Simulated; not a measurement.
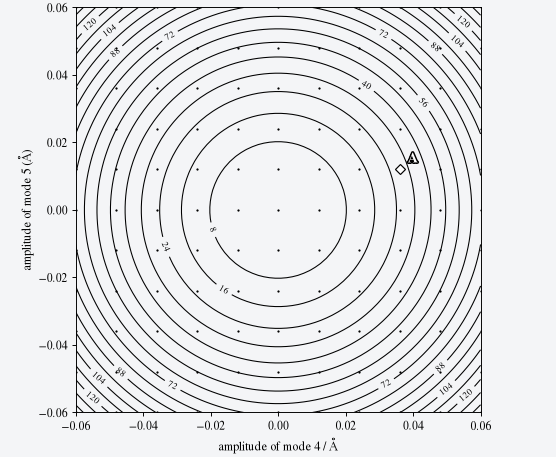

SiC (F-43m, No. 216; 2 atoms in the cell). The energy is mapped over two normal modes frozen in (zone-centre modes of the 2-atom cell of this scan). The first coordinate is: amplitude of mode 4 (786 cm⁻¹), largest displacement; the second: amplitude of mode 5 (786 cm⁻¹), largest displacement. Nothing is relaxed (the cell and all other modes fixed). The scan uses an 11 × 11 grid; 21 points were computed and 100 follow by symmetry. Points are written as (first, second). All energies are given in meV per cell relative to the lowest grid point. Computed with DFT PBEsol, scalar-relativistic, plane waves, PAW. Settings: cutoff 520 eV, k-mesh 10×10×10, gaussian smearing 0.05 eV, no spin polarisation.

In the figure: contour lines labelled in meV, dots at the grid points, the point A. Between grid points the surface is interpolated.

**Is A at rest? If not, where is it pushed?**

A, at (0.036 Å, 0.012 Å), is not a stationary point. The computed force is 1400 meV for each Å towards smaller values of the first coordinate and 470 meV for each Å towards smaller values of the second coordinate.

PAW datasets: the set soft_1.

The run behind this (2 atoms in its input) took 2.7 min of wall time on one thread of Arm Neoverse V2. The command was `dft run input.yaml --threads 1 --pin off --max-ram 2048MiB --backend cpu --events-out ev --progress --plain --runs-dir out`. The host was shared with other jobs. The program was a development build.
